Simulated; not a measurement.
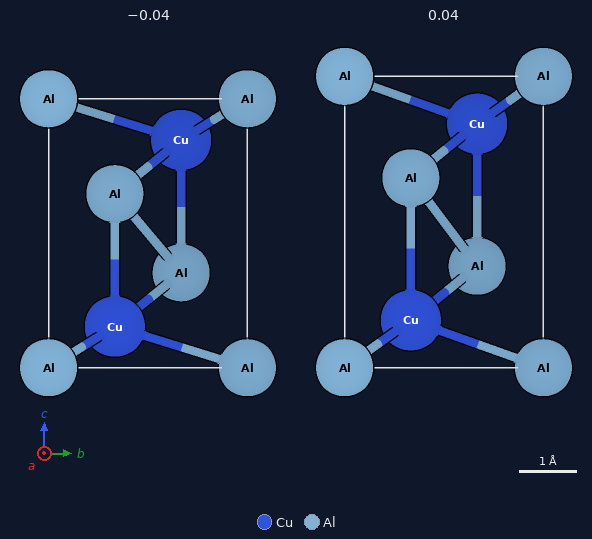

Crystalline Al$_{3}$Cu$_{2}$ (set up in P-3m1), held at several strains, with the atoms relaxed (per unit of the tabulated number the cell is strained by 1.0 along c). The picture shows the first and the last member. The picture is a ball-and-stick view of the cell of the calculation, seen along the a axis.

Computed with an electronic-structure code: PBEsol, built-in PAW. Settings: plane-wave cutoff 420 eV; k-point mesh 6 × 6 × 5; occupations fermi-dirac; smearing width 0.05 eV; no spin polarisation; atoms relaxed in a fixed cell; force threshold 0.01 eV/Å.

```csv
strain,energy (meV/atom)
−0.04,19.53
−0.02,4.42
−0.01,0.98
0,0.00
0.01,1.27
0.02,?
0.04,16.10
```

One row is withheld. What does the calculation give there?

A parabola through three neighbouring rows (0, 0.01, 0.04) gives, with Lagrange weights, (−0.5000)(0.00) + (1.3333)(1.27) + (0.1667)(16.10) = 4.38 meV/atom. The calculation gives 4.58 meV/atom. The estimate is 0.20 meV/atom too low. From the first member to the last: Al–Cu 2.426 → 2.653 Å, Al–Cu 2.368 → 2.539 Å, Al–Al 2.751 → 2.839 Å.

The whole series:

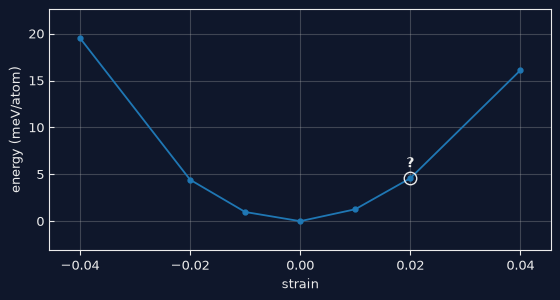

Each member starts from this one structure; whether another phase lies lower wasn't checked.

Time and hardware: 7 timed runs behind this (PBEsol relaxation; inputs of 5 atoms) needed 2.6 to 4.5 s of wall time each (median 3.7 s), on 2 threads of Intel Xeon 6975P-C (Granite Rapids). Launch command: `dft run input.yaml --threads 2 --pin off --max-ram 5632MiB --backend cpu --events-out ev --progress --plain --runs-dir out`. The hosts were shared, and the program was a development build.
